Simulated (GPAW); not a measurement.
# NiI2 (R-3m) in GPAW: single point with PBEsol

Aim: the single point of NiI2 with PBEsol.

Everything below comes from runs of GPAW 26.7.0. Logs are shortened: lines on timing, memory, paths and dates and some standing lists are left out, and cuts for length are marked. The log counts tension as positive stress, the text compression.

**1. The structure**

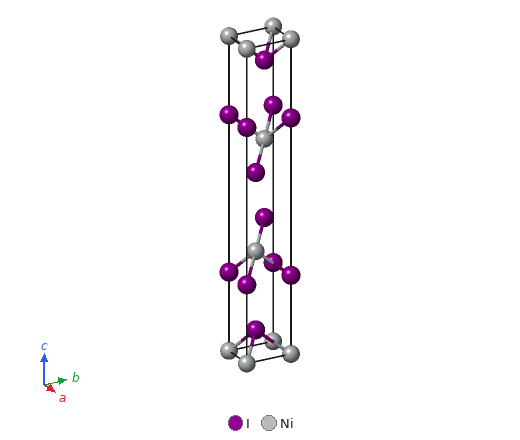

The structure, seen slightly off an axis (iodine purple, nickel light grey).

**2. Single point, PBEsol, collinear spin, ferromagnetic start**

Input file run.py:

```python
from ase import Atoms
from ase.dft.bandgap import bandgap
from ase.io import write
from ase.units import GPa
from gpaw import GPAW, PW, setup_paths

setup_paths.insert(0, '.')

atoms = Atoms(['I', 'I', 'Ni'],
              cell=[[1.946, 1.1235236238, 6.5446666667],
                    [-1.946, 1.1235236238, 6.5446666667],
                    [0.0, -2.2470472477, 6.5446666667]],
              scaled_positions=[[0.75, 0.75, 0.75],
                                [0.25, 0.25, 0.25],
                                [0.0, 0.0, 0.0]],
              pbc=True)
atoms.set_initial_magnetic_moments([0.0, 0.0, 2.0])

calc = GPAW(mode=PW(450),
            xc='PBEsol',
            kpts={'size': (7, 7, 7), 'gamma': True},
            occupations={'name': 'fermi-dirac', 'width': 0.05},
            nbands=28,
            maxiter=120,
            txt='gpaw.txt')
atoms.calc = calc
energy = atoms.get_potential_energy()
forces = atoms.get_forces()
stress = atoms.get_stress()
calc.write('gs.gpw')
write('result.traj', atoms)
print(f'Energy: {energy:.6f} eV')
print('Forces (eV/A):')
print(forces.round(4))
print('Stress (GPa):', (stress / GPa).round(3))
print('Moments:', calc.get_magnetic_moments().round(3))
print('Fermi level:', round(calc.get_fermi_level(), 4), 'eV')
print(f'Gap: {bandgap(calc)[0]:.4f} eV, direct: {bandgap(calc, direct=True)[0]:.4f} eV')
```

Potentials or basis: PAW data sets generated in the run's folder for this functional, pw.

On the command line:

```sh
gpaw-setup -f PBEsol I Ni
OMP_NUM_THREADS=1 python run.py
```

gpaw.txt:

```text
__  _  _
 | _ |_)|_||  |
 |__||  | ||/\| - 26.7.0

Input parameters:
  mode=PW(ecut=450.00000000000006),
  kpts=MonkhorstPack(size=(7, 7, 7), gamma=True),
  maxiter=120,
  nbands=28,
  occupations=Occupations(name='fermi-dirac', width=0.05),
  xc=XC(name='PBEsol')

Diagonalizing LCAO Hamiltonian
Converting LCAO to pw mode

       I

       I

       Ni

Atoms  # Å, Bohr magnetons
|   | symbol |        x |         y |         z |    initial magnetic moments |
|---|--------|----------|-----------|-----------|-----------------------------|
| 0 |      I | 0.000000 | -0.000000 | 14.725500 | ( 0.0000,  0.0000,  0.0000) |
| 1 |      I | 0.000000 | -0.000000 |  4.908500 | ( 0.0000,  0.0000,  0.0000) |
| 2 |     Ni | 0.000000 |  0.000000 |  0.000000 | ( 0.0000,  0.0000,  2.0000) |

Unit cell  # Å
| periodic |         x |         y |        z |  lengths |    angles |
|----------|-----------|-----------|----------|----------|-----------|
|      yes |  1.946000 |  1.123524 | 6.544667 | 6.919674 | 32.666915 |
|      yes | -1.946000 |  1.123524 | 6.544667 | 6.919674 | 32.666915 |
|      yes |  0.000000 | -2.247047 | 6.544667 | 6.919674 | 32.666915 |

Number of symmetries: 12
Symmetry operations  # r_c * U_cc + t_c -> r_c
|    | kind |            matrix            |
|----|------|------------------------------|
|  0 |  E   |  1, 0, 0,  0, 1, 0,  0, 0, 1 |
|  1 |  σ   |  1, 0, 0,  0, 0, 1,  0, 1, 0 |
|  2 |  σ   |  0, 1, 0,  1, 0, 0,  0, 0, 1 |
|  3 |  C3  |  0, 1, 0,  0, 0, 1,  1, 0, 0 |
|  4 |  C3  |  0, 0, 1,  1, 0, 0,  0, 1, 0 |
|  5 |  σ   |  0, 0, 1,  0, 1, 0,  1, 0, 0 |
|  6 |  C2  |  0, 0,-1,  0,-1, 0, -1, 0, 0 |
|  7 |  S6  |  0, 0,-1, -1, 0, 0,  0,-1, 0 |
|  8 |  S6  |  0,-1, 0,  0, 0,-1, -1, 0, 0 |
|  9 |  C2  |  0,-1, 0, -1, 0, 0,  0, 0,-1 |
| 10 |  C2  | -1, 0, 0,  0, 0,-1,  0,-1, 0 |
| 11 |  i   | -1, 0, 0,  0,-1, 0,  0, 0,-1 |

BZ-sampling:
  Number of BZ points: 343
  Number of IBZ points: 44

  Monkhorst-Pack size: [7, 7, 7]
  Monkhorst-Pack shift: [0, 0, 0]

K-points  # in reciprocal-cell coordinates
|     |                                coordinates |     weight |
|-----|--------------------------------------------|------------|
|   0 | (  0.00000000,   0.00000000,   0.00000000) | 0.00291545 |
|   1 | (  0.14285714,   0.00000000,  -0.14285714) | 0.01749271 |
|   2 | (  0.14285714,   0.00000000,   0.00000000) | 0.01749271 |
|   3 | (  0.14285714,   0.14285714,  -0.14285714) | 0.01749271 |
|   4 | (  0.14285714,   0.14285714,   0.00000000) | 0.01749271 |
|   5 | (  0.14285714,   0.14285714,   0.14285714) | 0.00583090 |
|   6 | (  0.28571429,  -0.14285714,  -0.14285714) | 0.01749271 |
|   7 | (  0.28571429,   0.00000000,  -0.28571429) | 0.01749271 |
|   8 | (  0.28571429,   0.00000000,  -0.14285714) | 0.03498542 |
|   9 | (  0.28571429,   0.00000000,   0.00000000) | 0.01749271 |
| ... |                                            |            |
|  43 | (  0.42857143,   0.42857143,   0.42857143) | 0.00583090 |

Plane wave coefficients: 1869
Cutoff: 450.00000000000006 eV

Spin-components: 2 (collinear spins)
Bands:           28
Projectors:      16
Spin-degeneracy: 1
Datatype:        complex128

Parallelization:
  kpt:    1
  domain: 1
  band:   1

Density:
  Valence electrons: 30.0
  Components: 2
  Grid points: [35 35 35]
  Charge: 0.0  # |e|

Potential:
  Grid points: [35 35 35]

species:
  I:
    name:    Iodine
    Z:       53.0
    valence: 7
    core:    46
    charge:  0.0  # [|e|]
    compensation charges:
      type: gauss
      rc: 0.37  # [Å]
      lmax: 2
    cutoffs:
      filter: 2.06  # [Å]
      core: 2.90  # [Å]
    projectors
    | kind |    occ | energy [eV] | rcut [Å] |
    |------|--------|-------------|----------|
    |   5s |  2.000 |     -17.423 |    1.164 |
    |   5p |  5.000 |      -7.100 |    1.164 |
    |    s |        |       9.788 |    1.164 |
    |    p |        |      20.112 |    1.164 |
    |    d |        |       0.000 |    1.164 |

    Using partial waves for I as LCAO basis

  Ni:
    name:    Nickel
    Z:       28.0
    valence: 16
    core:    12
    charge:  0.0  # [|e|]
    compensation charges:
      type: gauss
      rc: 0.36  # [Å]
      lmax: 2
    cutoffs:
      filter: 2.14  # [Å]
      core: 1.98  # [Å]
    projectors
    | kind |    occ | energy [eV] | rcut [Å] |
    |------|--------|-------------|----------|
    |   4s |  2.000 |      -5.661 |    1.164 |
    |   3p |  6.000 |     -71.261 |    1.207 |
    |   4p |  0.000 |      -1.193 |    1.207 |
    |   3d |  8.000 |      -8.901 |    1.138 |
    |    s |        |      21.550 |    1.164 |
    |    d |        |      18.310 |    1.138 |

    Using partial waves for Ni as LCAO basis

Reference energy: -428252.589397  # eV

eigensolver:
  PPCG
  Converge bands: occupied
  niter=2

density mixing:
  MSR1-Mixer
  Pratt-step length: 0.05
  Maximum mixing coefficient: 0.75
  Old densities: 10
  SVD Regularization: 0.005
  Good broyden scale: 1.0
  Trust region scale: 1.0
  Backstep threshold: 4.0
  History deletion threshold: 6.0
  Fourier metric: weight=20.0, sigma=0.015

occupation numbers:
  Fermi-Dirac:
    width: 0.0500  # eV

poisson solver:
  ecut: 3600.0000000000005  # eV

xc functional:
  name: PBEsol with 2 nearest neighbor stencil

convergence criteria:
- Maximum [total energy] change in last 3 cyles: 0.0005 eV / valence electron
- Maximum integral of absolute [dens]ity change: 0.0001 electrons / valence electron
- Maximum integral of absolute [eigenst]ate change: 4e-08 eV^2 / valence electron
maximum number of iterations: 120

SCF iterations
|iter     | |      energy | eigst |  dens |  magmom |
|---------|-|-------------|-------|-------|---------|
|iter:   1| |  -12.673316 | -0.22 |       |  +2.0007|
|iter:   2| |  -11.485930 | -1.92 | -0.83 |  +1.9335|
|iter:   3| |  -11.260774 | -2.21 | -1.00 |  +1.8506|
|iter:   4| |  -11.329464 | -3.15 | -1.32 |  +1.8458|
|iter:   5| |  -11.425085 | -3.20 | -1.34 |  +1.8141|
|iter:   6| |  -11.466558 | -3.16 | -1.68 |  +1.8327|
|iter:   7| |  -11.468707 | -4.57 | -2.34 |  +1.8719|
|iter:   8| |  -11.468978c| -5.08 | -2.59 |  +1.8929|
|iter:   9| |  -11.469251c| -5.46 | -2.88 |  +1.9113|
|iter:  10| |  -11.469336c| -5.96 | -3.33 |  +1.9225|
|iter:  11| |  -11.469326c| -7.58c| -3.89 |  +1.9207|
|iter:  12| |  -11.469325c| -8.26c| -4.31c|  +1.9200|

Converged in 12 steps
Energy contributions relative to reference atoms: (reference = -428252.589397)

Energy contributions:
  Kinetic:          12.258242
  Coulomb:          -9.453638
  Zero:              0.088019
  External:          0.000000
  Xc:              -14.357501
  Entropy:          -0.008896
  Spinorbit:         0.000000
  ----------------------------
  Free energy:     -11.473773
  Extrapolated:    -11.469325

dipole moment: (0.000000, 0.000000, -39.440691)  # |e|*Ang

Total magnetic moment: (0.000000, 0.000000, 1.920018)

Local magnetic moments
|        x |        y |        z |
|----------|----------|----------|
| 0.000000 | 0.000000 | 0.189244 |  # I    0
| 0.000000 | 0.000000 | 0.189244 |  # I    1
| 0.000000 | 0.000000 | 1.249407 |  # Ni   2

Fermi level: 4.788
Eigenvalues  # (at kpt = [0.000, 0.000, 0.000])
| band index |      eig [eV] | occ [0-1] |      eig [eV] | occ [0-1] |
|------------|---------------|-----------|---------------|-----------|
|          0 |       -59.489 |     1.000 |       -57.941 |     1.000 |
|        ... |               |           |               |           |
|          7 |         1.358 |     1.000 |         2.490 |     1.000 |
|          8 |         2.675 |     1.000 |         3.576 |     1.000 |
|          9 |         2.675 |     1.000 |         3.577 |     1.000 |
|         10 |         2.821 |     1.000 |         3.581 |     1.000 |
|         11 |         3.878 |     1.000 |         4.106 |     1.000 |
|         12 |         4.057 |     1.000 |         4.284 |     1.000 |
[... 8 lines left out ...]
|         21 |        13.300 |     0.000 |        13.512 |     0.000 |
|         22 |        13.300 |     0.000 |        13.512 |     0.000 |
|        ... |               |           |               |           |
|         27 |        16.524 |     0.000 |        16.743 |     0.000 |

No gap
No difference between direct/indirect transitions

Forces  # eV/Ang
|       x |        y |        z |
|---------|----------|----------|
| 0.00000 |  0.00000 | -0.99020 |  # I    0
| 0.00000 | -0.00000 |  0.99020 |  # I    1
| 0.00000 |  0.00000 |  0.00000 |  # Ni   2

Stress tensor  # eV/Ang^3
|         x |         y |         z |
|-----------|-----------|-----------|
|  0.015518 | -0.000000 | -0.000000 |
| -0.000000 |  0.015518 |  0.000000 |
| -0.000000 |  0.000000 |  0.030999 |

# Writing to gs.gpw (mode='')
```

It took 4.9 min on 1 thread of Arm Neoverse V1, shared host; peak memory 0.31 GiB.

What came out:

```
Free energy            : -11.4738 eV
Pressure               : -3.3 GPa
Largest force          : 0.990 eV/Å
Band gap on the k mesh : none (metal or under the smearing width)
Net moment             : 1.92 μB per cell
Site moments           : I +0.19; Ni +1.25 μB
```

Forces on the atoms (eV/Å):
```
I    0.000  0.000 -0.990
I    0.000  0.000  0.990
Ni   0.000  0.000  0.000
```

Caveat: the cutoff is short for stress and forces, so pressures can be off by a GPa or more; the stock nickel data set gives pressures a few GPa off other programs; semilocal functionals often make such compounds metallic where correlation or magnetic order opens a gap, which also shifts bond lengths; the program warned that so skewed a cell can give wrong results. The run has no spin-orbit coupling, so splittings on I are missing.
